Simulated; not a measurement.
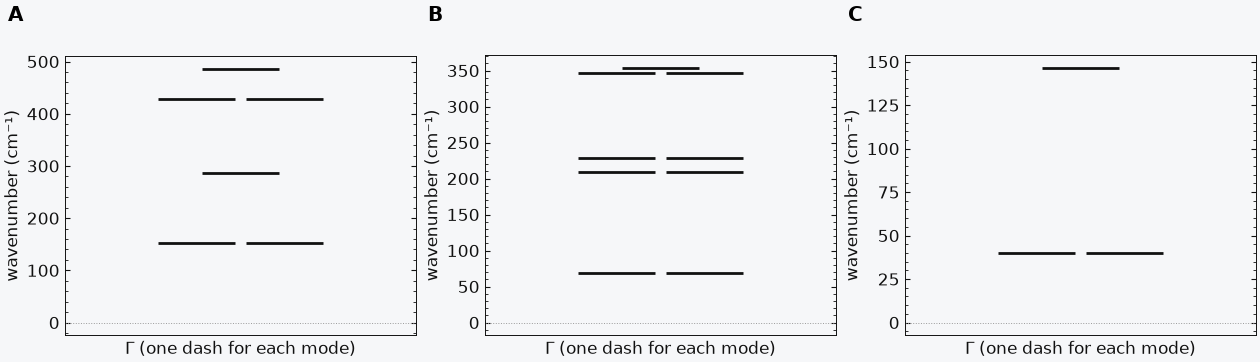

Each panel shows the zone-centre optical phonon frequencies (the three acoustic modes are left out) for one of these solids: Au, P6_3/mmc (No. 194), 17.0 Å³/atom; SiSnGe₂, P-4m2 (No. 115), 25.2 Å³/atom; Ti₂O, P-3m1 (No. 164), 12.1 Å³/atom.

How it was computed, with an electronic-structure code: harmonic phonon frequencies at the zone centre with atoms at rest in the given cell, without the long-range term of polar modes, the three translations left out, imaginary frequencies are negative; plane waves with PAW datasets, Γ-centred k mesh. Level: PBEsol, no spin polarisation.

Question: Which panel belongs to which solid?

Answer: A is Ti₂O (modes from 152.5 to 486.4 cm⁻¹); B is SiSnGe₂ (modes from 69.5 to 353.7 cm⁻¹); C is Au (modes from 40.0 to 146.4 cm⁻¹).

For Au, limits of the calculation: metal sensitive to the k mesh.

For SiSnGe₂, limits of the calculation: metal sensitive to the k mesh.

For Ti₂O, limits of the calculation: metal sensitive to the k mesh; no spin polarisation, a magnetic state may lie lower.

Run times: 3 timed runs behind this (PBEsol phonon) took 84 s to 9.8 min of wall time each, on 1 to 2 threads of various AMD EPYC, Arm Neoverse and Intel Xeon processors. The hosts were shared, so the times are rough. The program was a development build.
